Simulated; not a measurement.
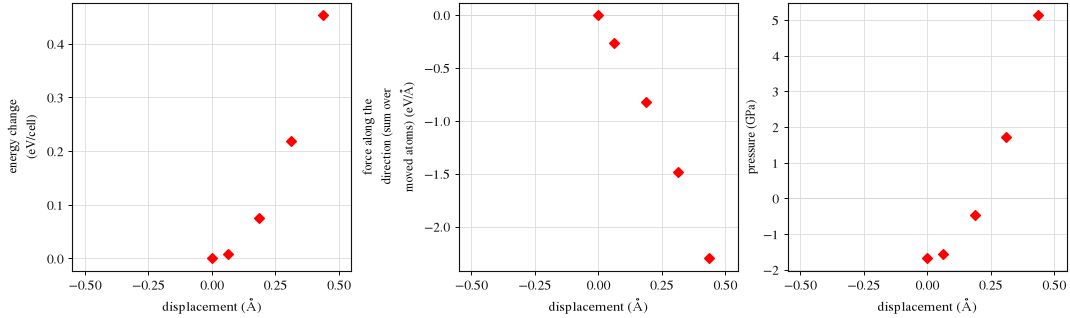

Plotted: energy change, force along the direction (sum over moved atoms) and pressure against displacement for MgPd, space group Pm-3m (No. 221).

The given structure:
```xyz
2
Lattice="3.1600 0.0000 0.0000 0.0000 3.1600 0.0000 0.0000 0.0000 3.1600" Properties=species:S:1:pos:R:3 pbc="T T T"
Mg    0.0000    0.0000    0.0000
Pd    1.5800    1.5800    1.5800
```

Method: all atoms of one element of a crystal moved along a line, all else fixed, by plane-wave density functional theory with PAW datasets, free energies less that of the undisturbed cell, pressure positive in compression; scalar-relativistic. Level: PBEsol, no spin polarisation.

| setting | value |
| --- | --- |
| wave cutoff | 420 eV |
| k mesh | 16×16×16 |
| occupations | Gaussian |
| smearing width | 0.15 eV |
| k shift | (0, 0, 0) (mesh steps) |
| start | as given |
| moved element | Mg |
| direction | (0.7071, 0.7071, 0) (Cartesian unit vector) |

The points at displacement −0.375, −0.125, 0.25 and 0.5 follow from computed ones by symmetry.

The points at displacement −0.5000 Å, −0.3750 Å, −0.2500 Å, −0.1250 Å, 0.1250 Å, 0.2500 Å, 0.3750 Å and 0.5000 Å are left out of the plot. What values does the calculation give there?

| displacement (Å) | energy change (eV/cell) | force along the direction (sum over moved atoms) (eV/Å) | pressure (GPa) |
| --- | --- | --- | --- |
| −0.5000 | 0.6122 | 2.79 | 7.350 |
| −0.3750 | 0.3234 | 1.87 | 3.271 |
| −0.2500 | 0.1370 | 1.14 | 0.474 |
| −0.1250 | 0.0332 | 0.54 | −1.152 |
| 0.1250 | 0.0332 | −0.54 | −1.152 |
| 0.2500 | 0.1370 | −1.14 | 0.474 |
| 0.3750 | 0.3234 | −1.87 | 3.271 |
| 0.5000 | 0.6122 | −2.79 | 7.350 |

Keep in mind: reference crystal is not relaxed.

Cost: 9 of the runs behind this (PBEsol single point; inputs of 2 atoms) needed 6.7 to 43 s of wall time each (median 32 s), on one thread of Arm Neoverse V1. Launch command: `dft run input.yaml --threads 1 --pin off --max-ram 2560MiB --backend cpu --events-out ev --progress --plain --runs-dir out`. The hosts were shared, and the program was a development build.
